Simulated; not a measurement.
CaF2: single-point calculation (part 1 of 2)

The run: single-point calculation of CaF2 (Fm-3m, 48 atoms in the cell). Method and program: DFT, PBE, plane waves, PAW, no spin polarisation.

The structure derives from a Materials Project entry.

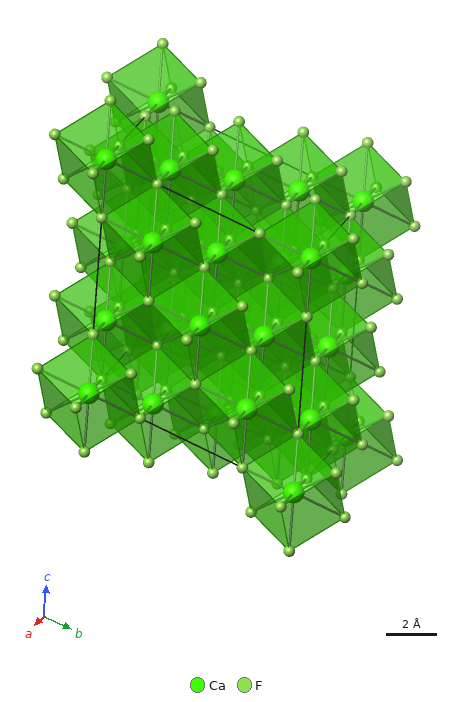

*The structure (polyhedral view of the cell of the calculation, seen slightly off an axis; polyhedra are completed across the faces of the cell). An atom can appear more than once, as a periodic image.*

Results in brief:

| quantity | value |
| --- | --- |
| outcome | converged |
| space group (tolerance 0.01 Å) | Fm-3m (225) |
| electrons treated | 384 |
| free energy | −55036.9728 eV |
| Fermi energy | 6.638 eV |
| gap on the k-point mesh | 7.14 eV |
| pressure | −0.03 GPa |
| largest force (length of the vector) | under 0.001 eV/Å |
| hardware | 4 threads of Intel Xeon @ 2.70GHz, 189 GiB of memory available, shared host |
| wall time | 9.3 s (CPU time 32 s) |
| peak memory | 2.7 GiB |

Settings chosen away from the usual ones: scf.mixing.algorithm set to broyden; scf.mixing.beta set to 0.9; scf.lower_state_search set to standard.

Input file:
```yaml
crystal:
  lattice:
    - [5.5117620964, -5.5117620964, -5.5117620964]
    - [-5.5117620964, -5.5117620964, 5.5117620964]
    - [-5.5117620964, 5.5117620964, -5.5117620964]
  atoms:
    - { symbol: Ca, position: [0.25, 0.75, 0.0] }
    - { symbol: Ca, position: [0.25, 1.0, 0.75] }
    - { symbol: Ca, position: [0.25, 0.25, 0.5] }
    - { symbol: Ca, position: [0.0, 0.75, 0.25] }
    - { symbol: Ca, position: [0.25, 0.5, 0.25] }
    - { symbol: Ca, position: [1.0, 1.0, 1.0] }
    - { symbol: Ca, position: [0.0, 0.25, 0.75] }
    - { symbol: Ca, position: [0.75, 0.75, 0.5] }
    - { symbol: Ca, position: [0.0, 0.5, 0.5] }
    - { symbol: Ca, position: [0.75, 1.0, 0.25] }
    - { symbol: Ca, position: [0.75, 0.25, 0.0] }
    - { symbol: Ca, position: [0.5, 0.75, 0.75] }
    - { symbol: Ca, position: [0.75, 0.5, 0.75] }
    - { symbol: Ca, position: [0.5, 1.0, 0.5] }
    - { symbol: Ca, position: [0.5, 0.25, 0.25] }
    - { symbol: Ca, position: [0.5, 0.5, 0.0] }
    - { symbol: F, position: [0.0, 0.25, 0.5] }
    - { symbol: F, position: [0.0, 0.5, 0.25] }
    - { symbol: F, position: [0.0, 0.75, 0.0] }
    - { symbol: F, position: [0.75, 0.25, 0.75] }
    - { symbol: F, position: [0.0, 0.0, 0.75] }
    - { symbol: F, position: [0.75, 0.5, 0.5] }
    - { symbol: F, position: [0.75, 0.75, 0.25] }
    - { symbol: F, position: [0.5, 0.25, 0.0] }
    - { symbol: F, position: [0.75, 0.0, 0.0] }
    - { symbol: F, position: [0.5, 0.5, 0.75] }
    - { symbol: F, position: [0.5, 0.75, 0.5] }
    - { symbol: F, position: [0.25, 0.25, 0.25] }
    - { symbol: F, position: [0.5, 0.0, 0.25] }
    - { symbol: F, position: [0.25, 0.5, 0.0] }
    - { symbol: F, position: [0.25, 0.75, 0.75] }
    - { symbol: F, position: [0.25, 0.0, 0.5] }
    - { symbol: F, position: [0.5, 0.75, 0.0] }
    - { symbol: F, position: [0.5, 0.0, 0.75] }
    - { symbol: F, position: [0.5, 0.25, 0.5] }
    - { symbol: F, position: [0.25, 0.75, 0.25] }
    - { symbol: F, position: [0.5, 0.5, 0.25] }
    - { symbol: F, position: [0.25, 0.0, 0.0] }
    - { symbol: F, position: [0.25, 0.25, 0.75] }
    - { symbol: F, position: [0.0, 0.75, 0.5] }
    - { symbol: F, position: [0.25, 0.5, 0.5] }
    - { symbol: F, position: [0.0, 0.0, 0.25] }
    - { symbol: F, position: [0.0, 0.25, 0.0] }
    - { symbol: F, position: [0.75, 0.75, 0.75] }
    - { symbol: F, position: [0.0, 0.5, 0.75] }
    - { symbol: F, position: [0.75, 0.0, 0.5] }
    - { symbol: F, position: [0.75, 0.25, 0.25] }
    - { symbol: F, position: [0.75, 0.5, 0.0] }
basis:
  ecutwfc: 420
  xc_grid: 2
kpoints:
  mp_grid: { grid: [3, 3, 3], shift: [0.0, 0.0, 0.0] }
hamiltonian:
  xc: pbe
scf:
  occupations: { method: gaussian, width: 0.01 }
  mixing: { algorithm: broyden, beta: 0.9 }
  lower_state_search: standard
output:
  forces: true
  eigenvalues: true
  stress: true
```

Launch command:
```bash
dft run input.yaml --threads 4 --pin off --max-ram 10240MiB --backend cpu --events-out ev --progress --plain --runs-dir out
```

Log:
```
Engine: dft, x86_64-unknown-linux-gnu
Pseudopotentials: kind: paw
Pseudopotential: Ca, paw, valence charge 10, recommended cutoff 420 eV (normal), Ca.paw
Pseudopotential: F, paw, valence charge 7, recommended cutoff 420 eV (normal), F.paw
Functional definition: PBE
  parameter kappa = 0.804
  parameter beta = 0.06672455060314922
  exchange = pbe_x(kappa = kappa, mu = beta*pi^2/3)
  correlation = pbe_c(beta = beta)
Crystal: 48 atoms, lattice volume = 669.779 Å³
Basis set: ecut = 420 eV, 13067 PW (Γ), exchange–correlation on 128×128×128 points (8 copies of the dense FFT grid, shifted against one another)
Bands: 240, of which v1, the nominal top of the filled ones, is band 192 counted from 1 (191 counted from 0)
Symmetry: 768 space group operations
Space group: Fm-3m (ITA 225), of the structure as read, at distance tolerance 8.7e-5 Å
k-points: 4 of 27
Non-local potential: Ca, projectors of the file, l = 0: 3, l = 1: 2, l = 2: 2
Non-local potential: F, projectors of the file, l = 0: 2, l = 1: 2, l = 2: 1
PAW form: soft (Blöchl's): semilocal exchange-correlation on the pseudo side does not see the compensation charge
PAW one-centre angular grid: Ca, 110 points (default); XC on 64 Gauss nodes
PAW one-centre angular grid: F, 110 points (default); XC on 64 Gauss nodes
Initial density: superposition of atomic densities (neutral atoms: chi_scale 0, normalization atom), corrected by the library's trained network
Initial wavefunctions: pseudopotential atomic-orbital guess
Functional: x = pbe(κ = 0.804, μ = 0.2195149727645171), c = pbe(β = 0.06672455060314922)
SCF iter   1: F=—  HF=-55036.961950 eV  |F-HF|=—  |Δ(HF+E_count)|=         —  Δρ=4.27e-4  dr2=1.34e-4  ethr=1.77e-3  ⟨swp⟩=7.8  Hψ=4268  notcnv=0  defer=47
preconditioner: auto → Resta (q_TF=auto, 2.487 Å⁻¹)  ε∞=3.2  [insulator: Δε(μ)=7.140 eV  Ē_g=18.019 eV  σ=0.010 eV  W_gap=1.00  n_scr=176 (ndim 8)  ℏωp=26.9 eV  f_vac=0.119  D(μ)=0.00/eV (n_scr^D=0)  ε∞_Penn≈3.2]
SCF iter   2: F=—  HF=-55036.971590 eV  |F-HF|=—  |Δ(HF+E_count)|=   9.64e-3  Δρ=1.74e-4  dr2=1.54e-4  ethr=3.48e-8  ⟨swp⟩=3.2  Hψ=2670  notcnv=0  defer=164  κ⁻¹=1.0e0(r=1)
SCF iter   3: F=—  HF=-55036.971850 eV  |F-HF|=—  |Δ(HF+E_count)|=   2.60e-4  Δρ=5.81e-5  dr2=1.24e-5  ethr=3.48e-8  ⟨swp⟩=2.0  Hψ=1382  notcnv=0  defer=164  κ⁻¹=9.4e-2(r=2)
SCF iter   4: F=—  HF=-55036.972780 eV  |F-HF|=—  |Δ(HF+E_count)|=   9.30e-4  Δρ=1.01e-5  dr2=6.83e-7  ethr=3.24e-9  ⟨swp⟩=2.0  Hψ=1481  notcnv=0  defer=92  κ⁻¹=1.8e-2(r=3)
automatic band count: iteration 4 solves 222 bands in place of 240: the levels show a gap, and the empty bands left out lie too high to hold charge; the band table lists the bands solved (type scf.n_extra_bands for more)
SCF iter   5: F=-55036.972780 eV  HF=-55036.972780 eV  |F-HF|=1.11e-8  |Δ(HF+E_count)|=   8.14e-7  Δρ=1.92e-6  dr2=3.34e-8  ethr=2.60e-11  ⟨swp⟩=12.5  Hψ=4628  notcnv=0
SCF 1 converged in 5 iterations: F = -55036.972780 eV  dr2 = 3.34e-8
  greatest PAW one-centre occupation: 0.995 electrons in one spin orbital (limit 2), on the Ca atom at site 15 (counted from 0), in its partial waves of l = 0
```

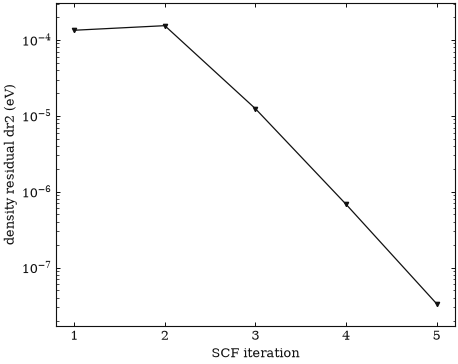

*Convergence of the self-consistent field: density residual dr2 against the SCF iteration.*

The residual falls almost steadily, with no more than small rises.

```
SCF converged after 5 iterations
Stability not checked: this state was not tested for a lower state beside it, because the mixer in use, unlike msr1, does not test its closes by its own steps (another_mixer; see scf.mixing.algorithm and scf.lower_state_search)
Free energy (F): -55036.972780 eV
Harris-Foulkes:  -55036.972780 eV  (|F-HF|=1.11e-8)
Internal energy: -55036.972780 eV  (E = F + TS)
E sigma→0 (E₀):  -55036.972780 eV
Fermi energy:    6.638315 eV
--- Per-component energies (eV) ---
  E_band       = -3089.310269
  E_kinetic    = 11088.830161
  E_local      = -28972.277116  (includes V_loc(G=0)·N_el)
  E_nonlocal   = 3360.060909
  E_hartree    = 10316.969099
  E_xc         = -4781.043172
  E_vxc        = -6052.519674  (∫ρ·V_xc dr)
  E_paw        = -20151.281216  (= ΣΔE_a)
  E_vpaw       = -3147.401611  (= ΣTr[D̂ρ^β])
  E_aug_tail   = 0.065340  (compensation charges beyond the density's cutoff)
  E_ewald      = -25898.296785
  E_smearing   = -0.000000  (= −TS)
  E_closure    = -0.000000  (closes the sum)
  Σ components = -55036.972780   (vs F -55036.972780, Δ=0.00e0)
--- Forces (eV/Å), atoms counted from 1 ---
  atom   1  Ca    -0.00000000     0.00000000     0.00000000
  atom   2  Ca     0.00000000    -0.00000000    -0.00000000
  atom   3  Ca     0.00000000    -0.00000000    -0.00000000
  atom   4  Ca     0.00000000     0.00000000    -0.00000000
  atom   5  Ca    -0.00000000    -0.00000000     0.00000000
  atom   6  Ca    -0.00000000    -0.00000000     0.00000000
  atom   7  Ca    -0.00000000    -0.00000000     0.00000000
  atom   8  Ca     0.00000000     0.00000000    -0.00000000
  atom   9  Ca     0.00000000    -0.00000000    -0.00000000
  atom  10  Ca    -0.00000000    -0.00000000     0.00000000
  atom  11  Ca    -0.00000000    -0.00000000     0.00000000
  atom  12  Ca    -0.00000000     0.00000000     0.00000000
  atom  13  Ca     0.00000000    -0.00000000    -0.00000000
  atom  14  Ca     0.00000000    -0.00000000    -0.00000000
  atom  15  Ca     0.00000000    -0.00000000    -0.00000000
  atom  16  Ca    -0.00000000    -0.00000000    -0.00000000
  atom  17  F     -0.00000000    -0.00000000    -0.00000000
  atom  18  F     -0.00000000     0.00000000    -0.00000000
  atom  19  F     -0.00000000     0.00000000    -0.00000000
  atom  20  F     -0.00000000    -0.00000000     0.00000000
  atom  21  F     -0.00000000     0.00000000     0.00000000
  atom  22  F     -0.00000000    -0.00000000     0.00000000
  atom  23  F     -0.00000000    -0.00000000     0.00000000
  atom  24  F     -0.00000000     0.00000000    -0.00000000
  atom  25  F     -0.00000000    -0.00000000     0.00000000
  atom  26  F     -0.00000000     0.00000000     0.00000000
  atom  27  F     -0.00000000    -0.00000000     0.00000000
  atom  28  F     -0.00000000     0.00000000     0.00000000
  atom  29  F     -0.00000000    -0.00000000     0.00000000
  atom  30  F     -0.00000000     0.00000000     0.00000000
  atom  31  F     -0.00000000     0.00000000     0.00000000
  atom  32  F     -0.00000000     0.00000000    -0.00000000
  atom  33  F      0.00000000    -0.00000000    -0.00000000
  atom  34  F      0.00000000    -0.00000000     0.00000000
  atom  35  F      0.00000000    -0.00000000    -0.00000000
  atom  36  F      0.00000000    -0.00000000    -0.00000000
  atom  37  F      0.00000000    -0.00000000    -0.00000000
  atom  38  F      0.00000000    -0.00000000    -0.00000000
  atom  39  F     -0.00000000    -0.00000000    -0.00000000
  atom  40  F      0.00000000    -0.00000000    -0.00000000
  atom  41  F      0.00000000    -0.00000000     0.00000000
  atom  42  F      0.00000000    -0.00000000    -0.00000000
  atom  43  F      0.00000000    -0.00000000    -0.00000000
  atom  44  F      0.00000000    -0.00000000     0.00000000
  atom  45  F      0.00000000    -0.00000000    -0.00000000
  atom  46  F      0.00000000    -0.00000000    -0.00000000
  atom  47  F      0.00000000    -0.00000000    -0.00000000
  atom  48  F      0.00000000    -0.00000000     0.00000000
  max |Σ_I F_I| component: 8.45e-19 eV/Å
--- Stress (GPa, compression-positive) ---
       -0.032545      -0.000000       0.000000
        0.000000      -0.032545      -0.000000
        0.000000      -0.000000      -0.032545
  P = ⅓ Tr σ = -0.0325 GPa (-0.325 kbar)
--- Band table (eV) ---
```
